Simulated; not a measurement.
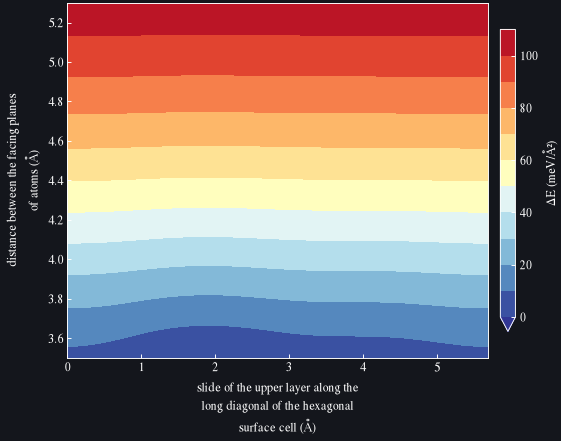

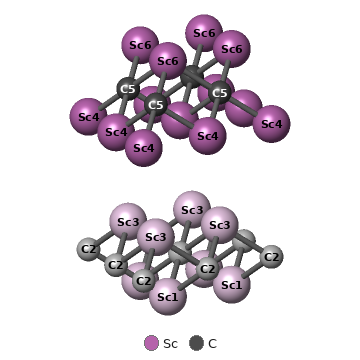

Energy landscape of a bilayer of two Sc₂C sheets (1T type) (6 atoms in the cell). The upper layer of a bilayer is slid along a line and lifted, both layers rigid. Coordinates scanned: (1) slide of the upper layer along the long diagonal of the hexagonal surface cell, from Sc4 above Sc3; (2) distance between the facing planes of atoms. The scan uses a 9 × 6 grid. Points are written as (first, second). Energies: meV/Å², counted from the lowest grid point. Method: DFT PBE+D3(BJ), scalar-relativistic, plane waves, PAW. Settings: cutoff 420 eV, k-mesh 12×12×1, gaussian smearing 0.1 eV, no spin polarisation.

Drawn: filled contours. Between grid points the surface is interpolated. The second picture is the structure at the lowest point

**Summarise what can be read from the map.**

The lowest grid point is at (1.90 Å, 3.50 Å). It lies at the edge of the scanned range, so the true minimum may lie outside. The highest grid point, (0.00 Å, 5.30 Å), lies 107 meV/Å² above the lowest.

Grid values (meV/Å²):

```csv
"second ↓, first →",0.00,0.63,1.26,1.90,2.53,3.16,3.79,4.42,5.06
5.30,107,107,107,107,107,107,107,107,107
4.70,78,78,77,77,77,78,78,78,78
4.30,54,54,53,52,53,53,53,53,54
4.02,36,35,34,33,34,35,35,35,36
3.77,21,20,18,17,17,19,19,19,20
3.50,7,6,2,0,1,4,4,5,6
```

Time for the 54 points that were run: 14 min on 1 thread of Arm Neoverse V2, with other jobs on the host.
